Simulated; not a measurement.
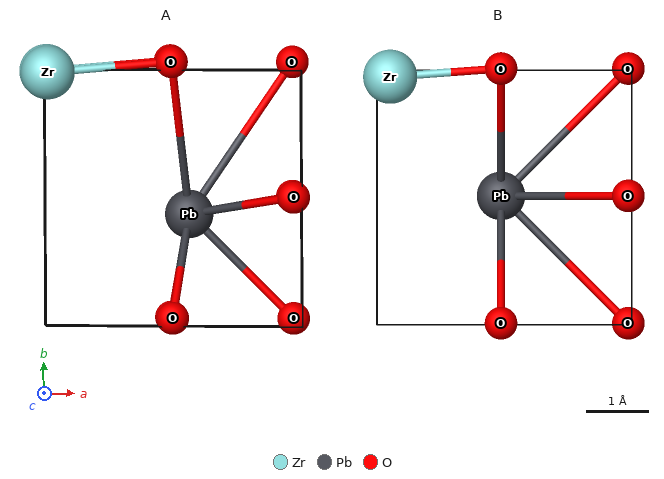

Two geometries of a crystal of ZrPbO₃ (set up in P1), drawn at one scale. One is the start of a relaxation, the other its converged end. The picture is a ball-and-stick view of the cell of the calculation, seen along the c axis.

Computed with DFT PBEsol, scalar-relativistic, plane waves, PAW. (plane-wave cutoff 420 eV; k-point mesh 6 × 6 × 6; occupations gaussian; smearing width 0.05 eV; no spin polarisation; cell and atoms relaxed; force threshold 0.01 eV/Å; at most 80 steps)

**Which one is relaxed?**

Structure A is the relaxed one. The atom that moves furthest relative to the cell is the Pb atom (0.50 Å along [1 −1 1]). Largest moves by element: Pb 0.50 Å, Zr 0.19 Å, O 0.17 Å. Cell: a = b = c 4.141 → 4.171 Å (+0.7 %), α 90.0° → 90.6°, β 90.0° → 89.4°, γ 90.0° → 90.6°. Volume +2.2 %. Among the contacts that change: O–Pb 2.928 → 3.541 Å, O–Pb 2.928 → 2.417 Å, O–Zr 1.807 → 2.027 Å, O–Zr 2.343 → 2.176 Å. Among the angles between lasting bonds that change: O–Zr–O 82.9° → 89.8°, O–Zr–O 96.4° → 89.8°, O–Zr–O 172.5° → 166.0°. Within 0.06 Å the space group is Pm at the start and R3m at the end; at a tighter tolerance it can be lower. Over 7 accepted moves (9 points after the start) the energy falls by 172 meV per atom. The largest force component goes from 5 to 0.00036 eV/Å. The pressure goes from 5.46 to 0.01 GPa. At 2 points the geometry stayed and the basis and grid were re-selected for the new cell (energy shift of 1.1 meV per atom at most each time). Cost: 42 s on 2 threads of AMD EPYC 9R45 96-Core Processor (Zen 5), on a shared host, peak memory 0.55 GiB.
